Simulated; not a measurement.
# A series of single points on Cu

System: Cu (2 atoms in the cell).
Method: DFT PBE, scalar-relativistic, plane waves, PAW, no spin polarisation.

The 6 runs differ only in the geometry, by a shift of atoms along one path in a fixed cell. The shift s is measured from run 4: Cu1 moves along the Cartesian direction (−1.00, 0.00, 0.00), and Cu2 with it in fixed proportion. The structure derives from an entry of the Crystallography Open Database.

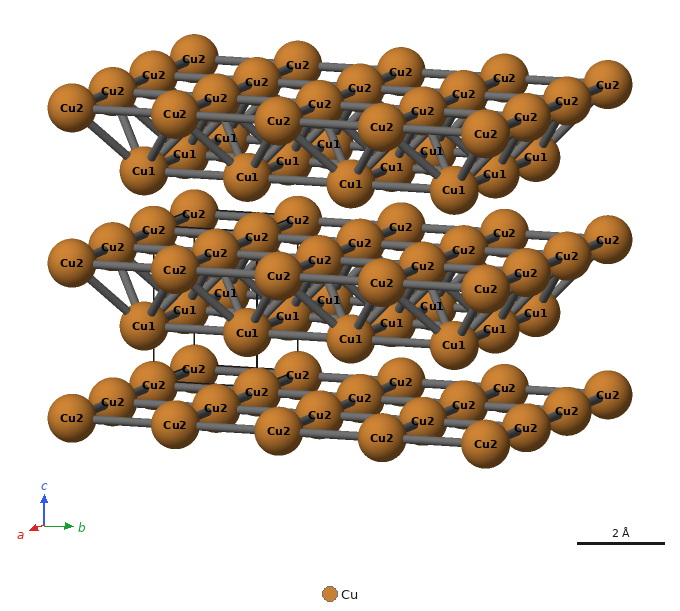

Figure 1. The structure of run 4 (ball-and-stick view of the cell of the calculation, repeated 3 × 4 × 2, seen at an oblique angle; atoms are numbered from 1 in the order of the input). An atom can appear more than once, as a periodic image.

## Input of run 4
```yaml
crystal:
  lattice:
    - [0.0, -1.8075, -1.8075]
    - [0.0, 1.8075, -1.8075]
    - [3.615, 0.0, 0.0]
  atoms:
    - { symbol: Cu, position: [0.5, 0.5, 0.531120332] }
    - { symbol: Cu, position: [0.0, 0.0, -0.031120332] }
basis:
  ecutwfc: 420
kpoints:
  mp_grid: { grid: [18, 18, 14] }
hamiltonian:
  xc: pbe
scf:
  occupations: { method: gaussian, width: 0.15 }
output:
  forces: true
  stress: true
  eigenvalues: true
```

Command:
```bash
dft run input.yaml --threads 2 --pin off --max-ram 5120MiB --backend cpu --events-out ev --progress --plain --runs-dir out
```

Run 5 differs from it as follows:
```diff
-    - { symbol: Cu, position: [0.5, 0.5, 0.531120332] }
-    - { symbol: Cu, position: [0.0, 0.0, -0.031120332] }
+    - { symbol: Cu, position: [0.5, 0.5, 0.520746888] }
+    - { symbol: Cu, position: [0.0, 0.0, -0.020746888] }
```

## Results, with one run withheld

| run | shift s of Cu1 (Å) | free energy per atom, from the lowest run given (meV) | pressure (GPa) | force along the path (eV/Å) |
| --- | --- | --- | --- | --- |
| 1 | −0.1500 | 518.31 | 28.14 | 8.660 |
| 2 | −0.1125 | 370.10 | 21.06 | 7.167 |
| 3 | −0.0750 | 248.90 | 15.11 | 5.777 |
| 4 | 0.0000 | 80.38 | 6.55 | 3.269 |
| 5 | 0.0375 | ? | ? | ? |
| 6 | 0.0750 | 0.00 | 2.30 | 1.053 |

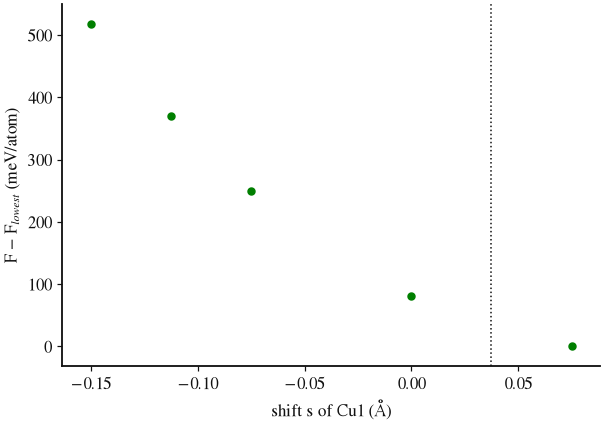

Figure 2. Free energy per atom of the runs given; the dotted line marks run 5.

Fit the runs given and predict run 5.

A cubic polynomial in the coordinate, fitted to the 5 runs given, misses them by at most 0.05 meV per atom. With x = s + 0.0525, it reads F = 188.3 − 2494.5 x + 8631.4 x² − 5101.5 x³ (meV per atom). At run 5 it gives 29.99 meV per atom, and the run itself gives 29.82. The slope of the fit gives a force −dF/ds of 2.130 eV/Å along the path (summed over the atoms that move), and the printed forces give 2.135 eV/Å. The fit has no minimum inside this range.

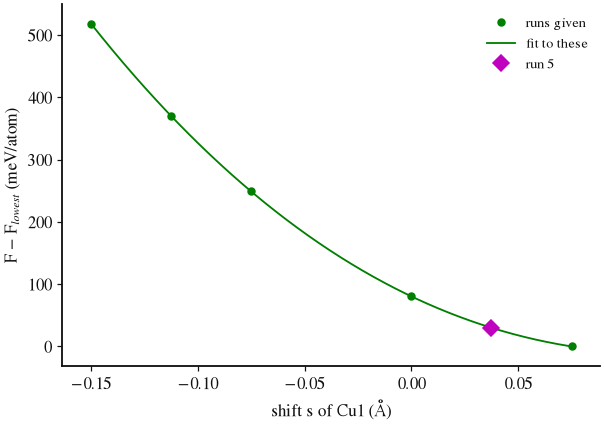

Figure 3. The fit and the withheld run.

## Output, shortened to warnings, some set-up lines, iterations and results (run 5)
```
Basis set: ecut = 420 eV, 481 PW (Γ), exchange–correlation on 36×36×50 points (8 copies of the dense FFT grid, shifted against one another)
Symmetry: 16 space group operations
k-points: 440 of 4536
Initial density: superposition of atomic densities (neutral atoms: chi_scale 0, normalization atom), corrected by the library's trained network
[...]
SCF iter   1: F=—  HF=-13250.271057 eV  |F-HF|=—  |Δ(HF+E_count)|=         —  Δρ=9.42e-4  dr2=7.23e-5  ethr=1.77e-3  ⟨swp⟩=4.9  Hψ=36902  notcnv=0
SCF iter   2: F=—  HF=-13250.271428 eV  |F-HF|=—  |Δ(HF+E_count)|=   3.72e-4  Δρ=6.49e-4  dr2=4.56e-5  ethr=1.90e-7  ⟨swp⟩=3.0  Hψ=26920  notcnv=0
SCF iter   3: F=—  HF=-13250.271465 eV  |F-HF|=—  |Δ(HF+E_count)|=   3.73e-5  Δρ=3.87e-4  dr2=1.71e-5  ethr=1.20e-7  ⟨swp⟩=2.0  Hψ=14930  notcnv=0
SCF iter   4: F=—  HF=-13250.271459 eV  |F-HF|=—  |Δ(HF+E_count)|=   6.10e-6  Δρ=4.49e-5  dr2=1.44e-7  ethr=4.49e-8  ⟨swp⟩=2.1  Hψ=14860  notcnv=0
SCF iter   5: F=-13250.271459 eV  HF=-13250.271459 eV  |F-HF|=3.39e-9  |Δ(HF+E_count)|=   3.92e-8  Δρ=9.67e-6  dr2=4.64e-9  ethr=3.79e-10  ⟨swp⟩=2.0  Hψ=16241  notcnv=0
SCF iter   6: F=-13250.271459 eV  HF=-13250.271459 eV  |F-HF|=5.18e-9  |Δ(HF+E_count)|=   1.15e-8  Δρ=3.27e-6  dr2=5.50e-9  ethr=1.22e-11  ⟨swp⟩=2.5  Hψ=39468  notcnv=0
SCF 1 converged in 6 iterations: F = -13250.271459 eV  dr2 = 5.50e-9
SCF converged after 6 iterations
Free energy (F): -13250.271459 eV
Harris-Foulkes:  -13250.271459 eV  (|F-HF|=5.18e-9)
Internal energy: -13250.264803 eV  (E = F + TS)
E sigma→0 (E₀):  -13250.268131 eV
Entropy (-TS):   -0.006656 eV (-3.328 meV/atom)
Fermi energy:    16.794736 eV
--- Per-component energies (eV) ---
  E_band       = -719.116295
  E_kinetic    = 600.203905
  E_local      = -8142.405803  (includes V_loc(G=0)·N_el)
  E_nonlocal   = 779.594708
  E_hartree    = 3589.110447
  E_xc         = -179.296323
  E_vxc        = -231.391899  (∫ρ·V_xc dr)
  E_paw        = -3325.585407  (= ΣΔE_a)
  E_vpaw       = -903.338033  (= ΣTr[D̂ρ^β])
  E_aug_tail   = 0.000676  (compensation charges beyond the density's cutoff)
  E_ewald      = -6571.887007
  E_smearing   = -0.006656  (= −TS)
  E_closure    = 0.000000  (closes the sum)
  Σ components = -13250.271459   (vs F -13250.271459, Δ=0.00e0)
--- Forces (eV/Å), atoms counted from 1 ---
  atom   1  Cu    -1.06725558    -0.00000000     0.00000000
  atom   2  Cu     1.06725558     0.00000000     0.00000000
  max |Σ_I F_I| component: 1.73e-18 eV/Å
--- Stress (GPa, compression-positive) ---
        3.512969       0.000000      -0.000000
        0.000000       4.086482       0.000000
        0.000000       0.000000       4.086482
  P = ⅓ Tr σ = 3.8953 GPa (38.953 kbar)
```

Cost: 6 timed runs behind this (PBE single point; inputs of 2 atoms) took 5.2 to 6.7 s of wall time each (median 5.5 s), on 2 threads of Arm Neoverse V2. The hosts were shared with other jobs. The program was a development build.
